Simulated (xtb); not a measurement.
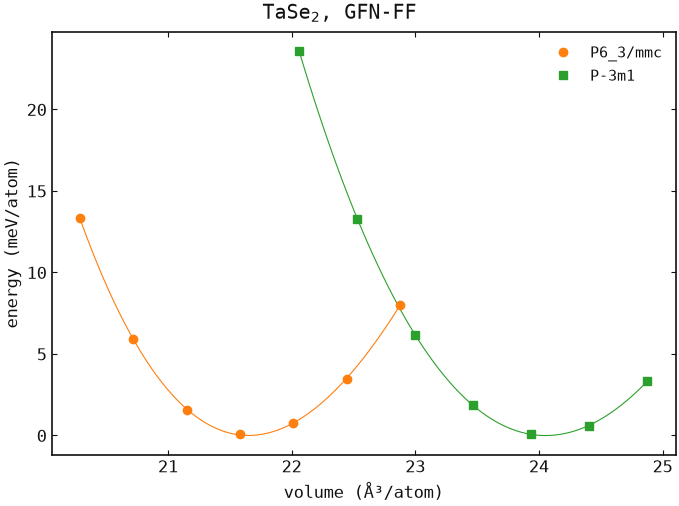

Plotted: energy against volume, with one curve for each structure, for TaSe₂. Each energy curve has its own zero, so the curves don't rank the structures.

Computed with xtb 6.7.1: interatomic potential or force field; energies at scaled volumes of the given cell, shape and fractions fixed, counted from the fit's minimum, third-order Birch-Murnaghan fit.

```json
{"setting": "method", "value": "GFN-FF"}
{"setting": "potentials", "value": "GFN FF"}
```

Q: Order the curves by fitted equilibrium volume, smallest first.

A: P6_3/mmc 21.652, P-3m1 24.053 Å³/atom.

Q: Order the curves by fitted bulk modulus, smallest first.

A: P-3m1 39.9, P6_3/mmc 42.3 GPa.

Caveats: periodic GFN-FF energy per atom depends on the supercell; the atomic fractions, and in a volume scan the shape, are frozen while scaling, which makes layered, chain and framework solids too stiff.

Timing: of two timed runs behind this, the shorter needed 0.48 s of wall time and the longer 0.5 s, on one thread of Intel Xeon 6975P-C (Granite Rapids) or Intel Xeon Platinum 8259CL (Skylake/Cascade Lake). Launch command: `xtb POSCAR --gfnff --grad`. The hosts were shared, so the times are rough.
